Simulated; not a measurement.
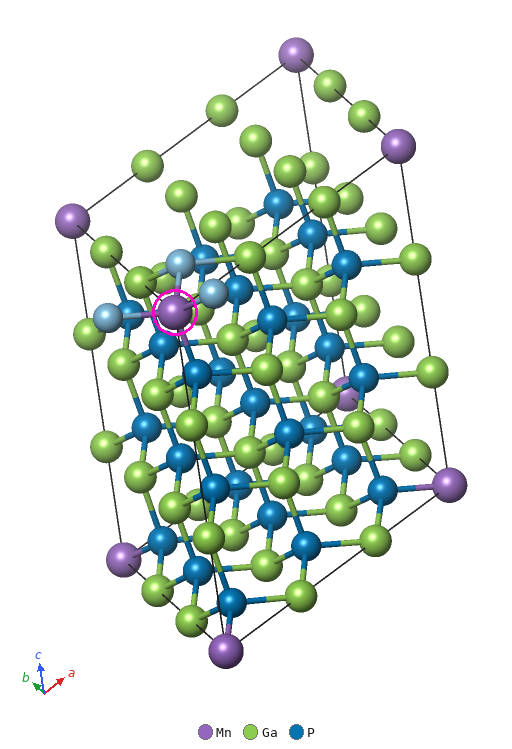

We look at a ball-and-stick model of the crystal slightly off an axis. Thin lines show the simulation cell, with boundary atoms drawn in all their periodic places. The neighbours of the ringed atom that lie outside the box are added in fainter colours.

Bond cut-offs: Ga–P up to 2.97 Å, Mn–P up to 2.90 Å (cut-off distances).

The composition is MnGa$_{26}$P$_{27}$.

What are the neighbours of Ga?

Answer. Each Ga has four P in a tetrahedral arrangement.

Which atom does the ring mark, and what are its neighbours?

Answer. It is the only manganese atom in the cell, bonded to four P in a tetrahedral arrangement.

What is the topology of the bonding, in broad terms?

Answer. The bonds build a three-dimensional framework.

Its origin is a structure as deposited in the Crystallography Open Database, repeated into a supercell with a point defect put in. The atoms were relaxed in a fixed cell with the program, DFT, PBE, plane-wave PAW, scalar-relativistic.

A run of the calculation behind this (54 atoms in its input) needed 9.9 min of wall time on 4 threads of Arm Neoverse V2, with a peak memory of 7.8 GiB. The host was shared, and the program was a development build.
